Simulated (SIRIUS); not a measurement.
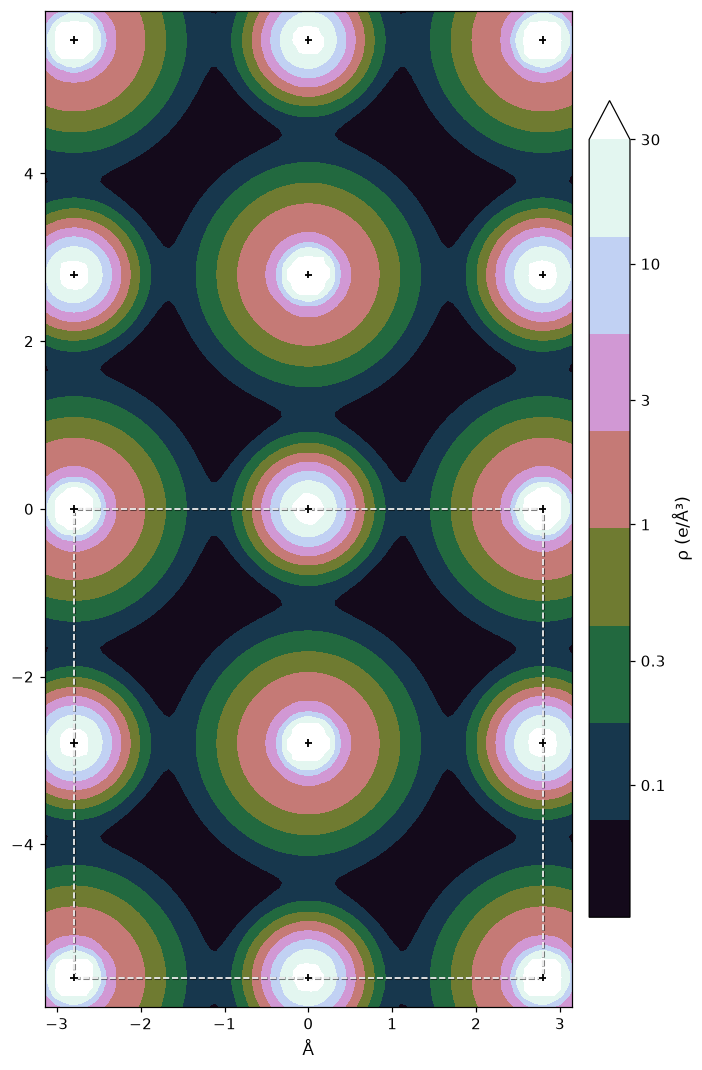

The total electron density on a plane through atoms (crosses mark nuclei in the plane).

These are results of Kohn-Sham DFT of a periodic cell, PBE, all-electron FP-LAPW in SIRIUS, not measurements.

Candidates:
A. NaCl, a = 5.59 Å, b = 5.59 Å, c = 5.59 Å, α = 90.00°, β = 90.00°, γ = 90.00°. Space group Fm-3m; a cell that goes back to a database of computed crystals (as listed there, or changed since), not necessarily the ambient phase.
B. Si, a = 2.65 Å, b = 4.12 Å, c = 4.12 Å, α = 120.00°, β = 90.00°, γ = 90.00°. Space group P-1; a generated structure, not necessarily the stable one; not relaxed (largest force 0.9 eV/Å).
C. CdF2, a = 5.39 Å, b = 5.39 Å, c = 5.39 Å, α = 90.00°, β = 90.00°, γ = 90.00°. Space group Fm-3m.

**Which system is this?**

Candidate A: NaCl on the (100) plane of the conventional cell, which holds Cl and Na. Na–Cl (2.79 Å): ρ is about 0.14 e/Å³ halfway.

Wall times: PBE band structure (2 atoms), 38 s on one thread of Intel Xeon at 2.6 GHz (Ice Lake); PBE single point (2 runs, 2 to 3 atoms), 3.4 to 3.9 min each on one thread of Arm Neoverse V1. Each time covers all that its run computed. The hosts were shared with other jobs, which can slow a run.
